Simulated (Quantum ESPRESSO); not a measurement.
LiF: geometry relaxation (part 1 of 2)

- system: LiF (2 atoms in the cell)
- method: Kohn-Sham DFT of a periodic cell, RPBE with D2, SSSP 1.3 efficiency PBE, no spin polarisation (Quantum ESPRESSO 7.5)

The structure derives from a Materials Project entry.

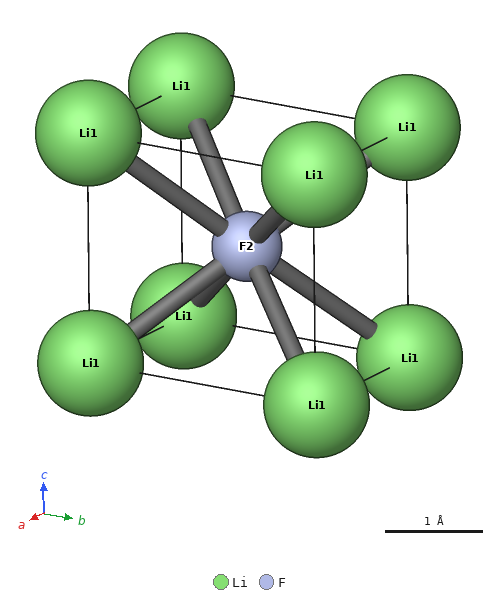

Fig. 1: The structure as given in the input (ball-and-stick view of the cell of the calculation, seen slightly off an axis; atoms are numbered from 1 in the order of the input). An atom can appear more than once, as a periodic image.

The input:
```
&CONTROL
  calculation = 'relax'
  prefix = 'pwscf'
  outdir = './tmp'
  pseudo_dir = './pseudo'
  tprnfor = .true.
  disk_io = 'low'
  nstep = 40
  forc_conv_thr = 0.0004
  etot_conv_thr = 1d-05
/
&SYSTEM
  ibrav = 0
  nat = 2
  ntyp = 2
  ecutwfc = 55
  ecutrho = 440
  nbnd = 10
  input_dft = 'rpbe'
  occupations = 'smearing'
  smearing = 'mp'
  degauss = 0.00999582
  vdw_corr = 'grimme-d2'
/
&ELECTRONS
  conv_thr = 4d-10
  electron_maxstep = 120
  mixing_beta = 0.5
/
&IONS
  ion_dynamics = 'bfgs'
/
ATOMIC_SPECIES
Li     6.9400 li_pbe_v1.4.uspp.F.UPF
F     18.9984 f_pbe_v1.4.uspp.F.UPF
CELL_PARAMETERS angstrom
   2.6168109600    0.0101636300    0.0333504200
   0.0101636300    2.5236780000   -0.1208349300
   0.0333504200   -0.1208349300    2.4349658000
ATOMIC_POSITIONS crystal
Li     0.9972291700    0.0034287500    0.0022735100
F      0.5027708300    0.4965712500    0.4977264900
K_POINTS automatic
8 8 9 0 0 0
```

Hardware: 1 thread of Intel Xeon @ 2.90GHz (Ice Lake), 16 GiB of memory available, shared host.

Run as:
```bash
OMP_NUM_THREADS=1 pw.x -in pw.in > pw.out
```

Output:
```
This program is part of the open-source Quantum ESPRESSO suite
     for quantum simulation of materials; please cite
         "P. Giannozzi et al., J. Phys.:Condens. Matter 21 395502 (2009);
         "P. Giannozzi et al., J. Phys.:Condens. Matter 29 465901 (2017);
         "P. Giannozzi et al., J. Chem. Phys. 152 154105 (2020);
          URL
     in publications or presentations arising from this work. More details at

     IMPORTANT: XC functional enforced from input :
     Exchange-correlation= RPBE
                           (   1   4  44   4   0   0   0)
     Any further DFT definition will be discarded
     Please, verify this is what you really want

     G-vector sticks info
     --------------------
     sticks:   dense  smooth     PW     G-vecs:    dense   smooth      PW
     Sum         819     415    137                16875     5973    1117

     Using Slab Decomposition

     bravais-lattice index     =            0
     lattice parameter (alat)  =       4.9455  a.u.
     unit-cell volume          =     108.2375 (a.u.)^3
     number of atoms/cell      =            2
     number of atomic types    =            2
     number of electrons       =        10.00
     number of Kohn-Sham states=           10
     kinetic-energy cutoff     =      55.0000  Ry
     charge density cutoff     =     440.0000  Ry
     scf convergence threshold =      4.0E-10
     mixing beta               =       0.5000
     number of iterations used =            8  plain     mixing
     energy convergence thresh.=      1.0E-05
     force convergence thresh. =      4.0E-04
     Exchange-correlation= RPBE
                           (   1   4  44   4   0   0   0)
     nstep                     =           40

     celldm(1)=   4.945495  celldm(2)=   0.000000  celldm(3)=   0.000000
     celldm(4)=   0.000000  celldm(5)=   0.000000  celldm(6)=   0.000000

     crystal axes: (cart. coord. in units of alat)
               a(1) = (   0.999911   0.003884   0.012744 )
               a(2) = (   0.003884   0.964324  -0.046172 )
               a(3) = (   0.012744  -0.046172   0.930426 )

     reciprocal axes: (cart. coord. in units 2 pi/alat)
               b(1) = (  1.000285 -0.004696 -0.013933 )
               b(2) = ( -0.004696  1.039488  0.051649 )
               b(3) = ( -0.013933  0.051649  1.077530 )

     PseudoPot. # 1 for Li read from file:
     li_pbe_v1.4.uspp.F.UPF
     Pseudo is Ultrasoft, Zval =  3.0
     Generated by new atomic code, or converted to UPF format
     Using radial grid of  751 points,  5 beta functions with:
                l(1) =   0
                l(2) =   0
                l(3) =   0
                l(4) =   1
                l(5) =   1
     Q(r) pseudized with 10 coefficients,  rinner =    1.150   1.150   1.150

     PseudoPot. # 2 for F  read from file:
     f_pbe_v1.4.uspp.F.UPF
     Pseudo is Ultrasoft, Zval =  7.0
     Generated by new atomic code, or converted to UPF format
     Using radial grid of  799 points,  4 beta functions with:
                l(1) =   0
                l(2) =   0
                l(3) =   1
                l(4) =   1
     Q(r) pseudized with  8 coefficients,  rinner =    0.950   0.950   0.950

     atomic species   valence    mass     pseudopotential
     Li                3.00     6.94000     Li( 1.00)
     F                 7.00    18.99840     F ( 1.00)

     No symmetry found

   Cartesian axes

     site n.     atom                  positions (alat units)
         1        Li     tau(   1) = (   0.9971830   0.0070743   0.0146653  )
         2        F      tau(   2) = (   0.5109975   0.4578270   0.4465771  )

     -------------------------------------------------
     Parameters for Dispersion (Grimme-D2) Correction:
     -------------------------------------------------
       atom      VdW radius       C_6

        Li         1.559         55.853
        F          2.432         26.018

     number of k points=   290  Methfessel-Paxton smearing, width (Ry)=  0.0100

     Number of k-points >= 100: set verbosity='high' to print them.

     Dense  grid:    16875 G-vectors     FFT dimensions: (  36,  32,  32)

     Smooth grid:     5973 G-vectors     FFT dimensions: (  24,  24,  24)

     Initial potential from superposition of free atoms

     starting charge       9.5493, renormalised to      10.0000
     Starting wfcs are    9 randomized atomic wfcs +    1 random wfcs

     Self-consistent Calculation

     iteration #  1     ecut=    55.00 Ry     beta= 0.50
     Davidson diagonalization with overlap
     ethr =  1.00E-02,  avg # of iterations =  4.7

     Threshold (ethr) on eigenvalues was too large:
     Diagonalizing with lowered threshold

     Davidson diagonalization with overlap
     ethr =  2.67E-04,  avg # of iterations =  2.1

     total energy              =     -63.46564193 Ry
     estimated scf accuracy    <       0.02748307 Ry

     iteration #  2     ecut=    55.00 Ry     beta= 0.50
     Davidson diagonalization with overlap
     ethr =  2.75E-04,  avg # of iterations =  1.0

     total energy              =     -63.46476937 Ry
     estimated scf accuracy    <       0.00477592 Ry

     iteration #  3     ecut=    55.00 Ry     beta= 0.50
     Davidson diagonalization with overlap
     ethr =  4.78E-05,  avg # of iterations =  2.2

     total energy              =     -63.46502242 Ry
     estimated scf accuracy    <       0.00060765 Ry

     iteration #  4     ecut=    55.00 Ry     beta= 0.50
     Davidson diagonalization with overlap
     ethr =  6.08E-06,  avg # of iterations =  2.9

     total energy              =     -63.46514332 Ry
     estimated scf accuracy    <       0.00000897 Ry

     iteration #  5     ecut=    55.00 Ry     beta= 0.50
     Davidson diagonalization with overlap
     ethr =  8.97E-08,  avg # of iterations =  2.5

     total energy              =     -63.46514679 Ry
     estimated scf accuracy    <       0.00000026 Ry

     iteration #  6     ecut=    55.00 Ry     beta= 0.50
     Davidson diagonalization with overlap
     ethr =  2.58E-09,  avg # of iterations =  2.5

     total energy              =     -63.46514693 Ry
     estimated scf accuracy    <       0.00000002 Ry

     iteration #  7     ecut=    55.00 Ry     beta= 0.50
     Davidson diagonalization with overlap
     ethr =  1.59E-10,  avg # of iterations =  2.6

     total energy              =     -63.46514695 Ry
     estimated scf accuracy    <          6.8E-10 Ry

     iteration #  8     ecut=    55.00 Ry     beta= 0.50
     Davidson diagonalization with overlap
     ethr =  6.79E-12,  avg # of iterations =  2.3

     End of self-consistent calculation

     Number of k-points >= 100: set verbosity='high' to print the bands.

     the Fermi energy is     3.7638 ev

!    total energy              =     -63.46514695 Ry
     estimated scf accuracy    <          3.6E-10 Ry
     smearing contrib. (-TS)   =       0.00000000 Ry
     internal energy E=F+TS    =     -63.46514695 Ry

     The total energy is F=E-TS. E is the sum of the following terms:
     one-electron contribution =     -26.14599019 Ry
     hartree contribution      =      17.33968578 Ry
     xc contribution           =     -13.04892801 Ry
     ewald contribution        =     -41.55727686 Ry
     Dispersion Correction     =      -0.05263767 Ry

     convergence has been achieved in   8 iterations

     Forces acting on atoms (cartesian axes, Ry/au):

     atom    1 type  1   force =     0.00107941   -0.00149498   -0.00131592
     atom    2 type  2   force =    -0.00107941    0.00149498    0.00131592

     Total force =     0.003204     Total SCF correction =     0.000003

     BFGS Geometry Optimization
     Energy error            =      1.0E-05 Ry
     Gradient error          =      1.5E-03 Ry/Bohr

     number of scf cycles    =   1
     number of bfgs steps    =   0

     energy             new  =     -63.4651469492 Ry

     new trust radius        =       0.0022653324 bohr
     new conv_thr            =       0.0000000004 Ry

ATOMIC_POSITIONS (crystal)
Li               0.9974526209        0.0030997546        0.0019681422
F                0.5025473791        0.4969002454        0.4980318578

     NEW-OLD atomic charge density approx. for the potential

     Self-consistent Calculation

     iteration #  1     ecut=    55.00 Ry     beta= 0.50
     Davidson diagonalization with overlap
     ethr =  1.00E-06,  avg # of iterations =  2.0

     Threshold (ethr) on eigenvalues was too large:
     Diagonalizing with lowered threshold

     Davidson diagonalization with overlap
     ethr =  3.28E-09,  avg # of iterations =  2.8

     total energy              =     -63.46515668 Ry
     estimated scf accuracy    <       0.00000038 Ry

     iteration #  2     ecut=    55.00 Ry     beta= 0.50
     Davidson diagonalization with overlap
     ethr =  3.78E-09,  avg # of iterations =  1.0

     total energy              =     -63.46515667 Ry
     estimated scf accuracy    <       0.00000006 Ry

     iteration #  3     ecut=    55.00 Ry     beta= 0.50
     Davidson diagonalization with overlap
     ethr =  5.96E-10,  avg # of iterations =  2.0

     total energy              =     -63.46515668 Ry
     estimated scf accuracy    <          1.4E-09 Ry

     iteration #  4     ecut=    55.00 Ry     beta= 0.50
     Davidson diagonalization with overlap
     ethr =  1.37E-11,  avg # of iterations =  2.0

     End of self-consistent calculation

     Number of k-points >= 100: set verbosity='high' to print the bands.

     the Fermi energy is     3.7636 ev

!    total energy              =     -63.46515668 Ry
     estimated scf accuracy    <          3.6E-11 Ry
     smearing contrib. (-TS)   =       0.00000000 Ry
     internal energy E=F+TS    =     -63.46515668 Ry

     The total energy is F=E-TS. E is the sum of the following terms:
     one-electron contribution =     -26.14530429 Ry
     hartree contribution      =      17.33936083 Ry
     xc contribution           =     -13.04891137 Ry
     ewald contribution        =     -41.55765681 Ry
     Dispersion Correction     =      -0.05264505 Ry

     convergence has been achieved in   4 iterations

     Forces acting on atoms (cartesian axes, Ry/au):

     atom    1 type  1   force =     0.00098900   -0.00133688   -0.00115738
     atom    2 type  2   force =    -0.00098900    0.00133688    0.00115738

     Total force =     0.002865     Total SCF correction =     0.000033
     Energy error            =      9.7E-06 Ry
     Gradient error          =      1.3E-03 Ry/Bohr

     number of scf cycles    =   2
     number of bfgs steps    =   1

     energy             old  =     -63.4651469492 Ry
     energy             new  =     -63.4651566824 Ry

     CASE: energy            _new < energy            _old

     WARNING: bfgs curvature condition failed, Theta= 0.895
     new trust radius        =       0.0024918657 bohr
     new conv_thr            =            4.0E-12 Ry

ATOMIC_POSITIONS (crystal)
Li               0.9977032632        0.0027380819        0.0016365356
F                0.5022967368        0.4972619181        0.4983634644

     NEW-OLD atomic charge density approx. for the potential

     Self-consistent Calculation

     iteration #  1     ecut=    55.00 Ry     beta= 0.50
     Davidson diagonalization with overlap
     ethr =  1.00E-06,  avg # of iterations =  2.1

     Threshold (ethr) on eigenvalues was too large:
     Diagonalizing with lowered threshold

     Davidson diagonalization with overlap
     ethr =  3.97E-09,  avg # of iterations =  2.8

     total energy              =     -63.46516616 Ry
     estimated scf accuracy    <       0.00000046 Ry

     iteration #  2     ecut=    55.00 Ry     beta= 0.50
     Davidson diagonalization with overlap
     ethr =  4.56E-09,  avg # of iterations =  1.0

     total energy              =     -63.46516615 Ry
     estimated scf accuracy    <       0.00000007 Ry

     iteration #  3     ecut=    55.00 Ry     beta= 0.50
     Davidson diagonalization with overlap
     ethr =  7.20E-10,  avg # of iterations =  2.0

     total energy              =     -63.46516616 Ry
     estimated scf accuracy    <          1.7E-09 Ry

     iteration #  4     ecut=    55.00 Ry     beta= 0.50
     Davidson diagonalization with overlap
     ethr =  1.67E-11,  avg # of iterations =  2.1

     total energy              =     -63.46516616 Ry
     estimated scf accuracy    <          6.7E-11 Ry

     iteration #  5     ecut=    55.00 Ry     beta= 0.50
     Davidson diagonalization with overlap
     ethr =  6.66E-13,  avg # of iterations =  2.6

     total energy              =     -63.46516616 Ry
     estimated scf accuracy    <          4.5E-12 Ry

     iteration #  6     ecut=    55.00 Ry     beta= 0.50
     Davidson diagonalization with overlap
     ethr =  1.00E-13,  avg # of iterations =  2.0

     End of self-consistent calculation

     Number of k-points >= 100: set verbosity='high' to print the bands.

     the Fermi energy is     3.7633 ev

!    total energy              =     -63.46516616 Ry
     estimated scf accuracy    <          1.5E-12 Ry
     smearing contrib. (-TS)   =       0.00000000 Ry
     internal energy E=F+TS    =     -63.46516616 Ry

     The total energy is F=E-TS. E is the sum of the following terms:
     one-electron contribution =     -26.14462007 Ry
     hartree contribution      =      17.33902948 Ry
     xc contribution           =     -13.04889386 Ry
     ewald contribution        =     -41.55802945 Ry
     Dispersion Correction     =      -0.05265227 Ry

     convergence has been achieved in   6 iterations

     Forces acting on atoms (cartesian axes, Ry/au):

     atom    1 type  1   force =     0.00089530   -0.00117177   -0.00098928
     atom    2 type  2   force =    -0.00089530    0.00117177    0.00098928

     Total force =     0.002511     Total SCF correction =     0.000007
     Energy error            =      9.5E-06 Ry
     Gradient error          =      1.2E-03 Ry/Bohr

     number of scf cycles    =   3
     number of bfgs steps    =   2

     energy             old  =     -63.4651566824 Ry
     energy             new  =     -63.4651661635 Ry

     CASE: energy            _new < energy            _old

     new trust radius        =       0.0037377985 bohr
     new conv_thr            =            4.0E-12 Ry

ATOMIC_POSITIONS (crystal)
Li               0.9980889584        0.0021959111        0.0011482787
F                0.5019110416        0.4978040889        0.4988517213

     NEW-OLD atomic charge density approx. for the potential

     Self-consistent Calculation

     iteration #  1     ecut=    55.00 Ry     beta= 0.50
     Davidson diagonalization with overlap
     ethr =  1.00E-06,  avg # of iterations =  2.8
```

Run time: the RPBE+D2 relaxation behind this (2 atoms in its input) took 1.8 min on one thread of Intel Xeon Platinum 8375C (Ice Lake). The machine was shared with other jobs, which can slow a run.
